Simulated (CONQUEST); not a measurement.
# Energy of Os along an even scaling of the cell

System: Os (Fm-3m, 2 atoms in the cell).
Method: Kohn-Sham DFT of a periodic cell, PBE, PseudoDojo NC PBE, no spin polarisation (CONQUEST 1.3).

The 7 runs differ only in the geometry, by an even scaling of the cell at fixed fractional positions. The structure derives from an entry of the Crystallography Open Database.

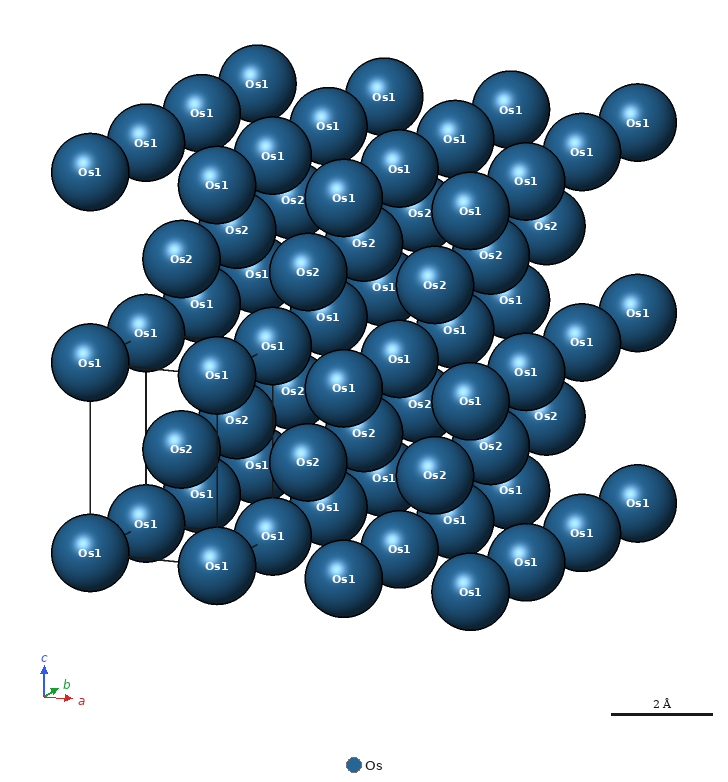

Figure 1. The structure of run 4 (spheres-only view of the cell of the calculation, repeated 3 × 3 × 2, seen slightly off an axis; atoms are numbered from 1 in the order of the input).

## Input of run 4
```
IO.Title Os
IO.Coordinates coords.dat
IO.FractionalAtomicCoords T
IO.Iprint 2
IO.Iprint_init 1
General.NumberOfSpecies 1
General.PseudopotentialType hamann
AtomMove.TypeOfRun static
AtomMove.FullStress T
Grid.PointsAlongX 32
Grid.PointsAlongY 32
Grid.PointsAlongZ 40
DM.SolutionMethod diagon
Diag.MPMesh T
Diag.GammaCentred T
Diag.MPMeshX 10
Diag.MPMeshY 10
Diag.MPMeshZ 7
Diag.kT 0.00183747
minE.SCTolerance 1e-6
SC.MaxIters 100
IO.AtomChargeOutput T
%block ChemicalSpeciesLabel
1 190.200 Os
%endblock
```

Command:
```bash
OMP_NUM_THREADS=1 Conquest
```

Lattice vectors (Å) and fractional positions of run 4:
```
   2.750645    0.000000    0.000000
   0.000000    2.750645    0.000000
   0.000000    0.000000    3.890000
Os  0.000000  0.000000  0.000000
Os  0.500000  0.500000  0.500000
```

Run 3 has the same physical settings and fractional positions; its lattice vectors (Å) are:
```
   2.732184    0.000000    0.000000
   0.000000    2.732184    0.000000
   0.000000    0.000000    3.863892
```

## Results, with one run withheld

| run | volume per atom (Å³) | free energy per atom, from the lowest run given (meV) | pressure (GPa) |
| --- | --- | --- | --- |
| 1 | 13.833 | 39.80 | 21.50 |
| 2 | 14.127 | 9.62 | 11.48 |
| 3 | 14.422 | ? | ? |
| 4 | 14.716 | 0.00 | −5.34 |
| 5 | 15.010 | 15.60 | −11.81 |
| 6 | 15.305 | 43.59 | −18.31 |
| 7 | 15.599 | 82.35 | −23.61 |

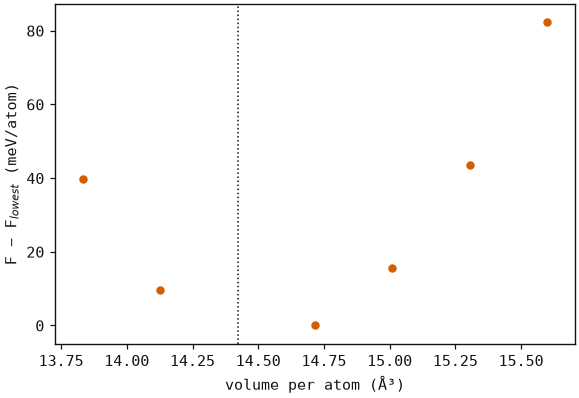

Figure 2. Free energy per atom of the runs given; the dotted line marks run 3.

What should run 3 give?

A cubic polynomial in V^(−2/3) (the Birch–Murnaghan form), fitted to the 6 runs given, misses them by at most 0.31 meV per atom. With x = V^(−2/3) − 0.16632 Å⁻², it reads F = 0.62214 − 4880.2 x + 1.3958e+06 x² + 4.3292e+06 x³ (meV per atom). At run 3 it gives −2.88 meV per atom, and the run itself gives −3.01. The slope of the fit gives a pressure −dF/dV of 2.58 GPa there, and the run prints 2.25 GPa. The two needn't agree exactly: the fit is approximate, and the printed stress carries an error of its own. The fit has its minimum at 14.515 Å³ per atom, where V d²F/dV² gives 393 GPa: the bulk modulus at this level, since symmetry fixes the shape and the positions.

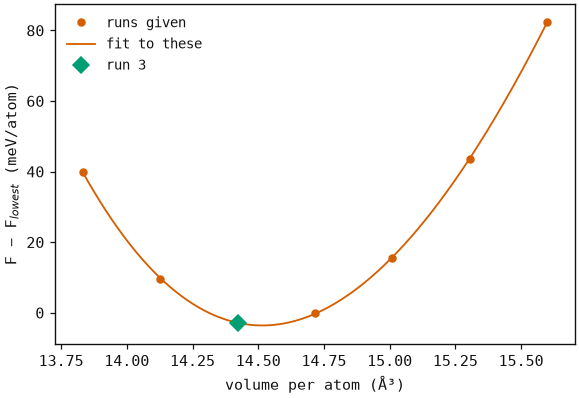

Figure 3. The fit and the withheld run.

## Some lines of the output (run 3)
```
[...]
      Using Fermi-Dirac smearing
          Free Energy (E-TS)               :      -202.356438066823216 Ha
          DFT Total Energy                 :      -202.336724928470630 Ha
          Free Energy (E-TS)               :      -202.345734061900487 Ha
          DFT Total Energy                 :      -202.344964210391765 Ha
          Free Energy (E-TS)               :      -202.345590426504003 Ha
          DFT Total Energy                 :      -202.345092819520090 Ha
          Free Energy (E-TS)               :      -202.345596630243563 Ha
          DFT Total Energy                 :      -202.345094006476643 Ha
          Free Energy (E-TS)               :      -202.345596344720605 Ha
          DFT Total Energy                 :      -202.345093722082396 Ha
      | Free Energy as E-TS      =      -202.345596344720605 Ha
      |* DFT total energy        =      -202.345093722082396 Ha
    force: Average pressure:      2.25201925 GPa
```

Notes: Spin–orbit coupling is left out, which matters for Os. With a small basis of atomic orbitals these values can differ much from converged plane-wave results.

Time and hardware: 7 timed runs behind this (PBE equation of state) took 56 to 79 s of wall time each (median 58 s), on one thread of AMD EPYC 9R14 (Zen 4). The hosts were shared with other jobs.
